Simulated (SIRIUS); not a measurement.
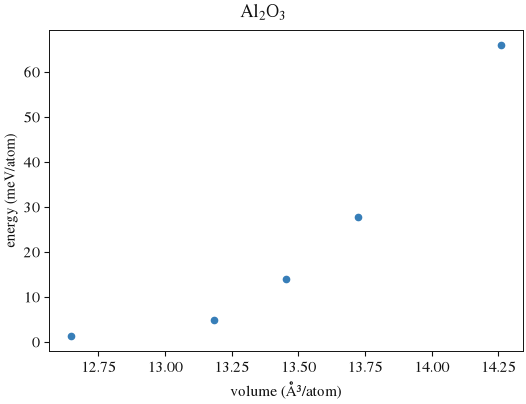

The figure shows the energy against volume for Al₂O₃, space group P-6m2 (No. 187).

Starting cell:
```cif
data_structure
_symmetry_space_group_name_H-M 'P 1'
_symmetry_Int_Tables_number 1
_cell_length_a 2.8843
_cell_length_b 2.8843
_cell_length_c 9.3368
_cell_angle_alpha 90.000
_cell_angle_beta 90.000
_cell_angle_gamma 120.000
_cell_volume 67.27
loop_
_atom_site_label
_atom_site_type_symbol
_atom_site_fract_x
_atom_site_fract_y
_atom_site_fract_z
_atom_site_occupancy
Al1 Al 0.00000 0.00000 0.85001 1
Al2 Al 0.00000 0.00000 0.14999 1
O1 O 0.33333 0.66667 0.77768 1
O2 O 0.66667 0.33333 0.00000 1
O3 O 0.33333 0.66667 0.22232 1
```

Method: all-electron LAPW DFT, no spin polarisation; energies at scaled volumes of the given cell, shape and fractions fixed, counted from the fit's minimum, third-order Birch-Murnaghan fit (SIRIUS 7.12.0). Level: LDA.

k mesh 7×7×2; occupations Fermi–Dirac; smearing width 0.05 eV; potentials all electron FP LAPW; program settings basis apw+lo standard, gk cutoff 5.37 1/bohr, pw cutoff 28 1/bohr.

The points at volume 12.92 Å³/atom and 13.99 Å³/atom are left out of the plot. What values does the calculation give there?

```csv
volume (Å³/atom),energy (meV/atom)
12.92,0.38
13.99,45.06
```

Caveats: the atomic fractions, and in a volume scan the shape, are frozen while scaling, which makes layered, chain and framework solids too stiff.

Run time: the LDA equation of state behind this (5 atoms in its input) took 18 min on 2 threads of Intel Xeon 6975P-C (Granite Rapids). The host was shared with other jobs.
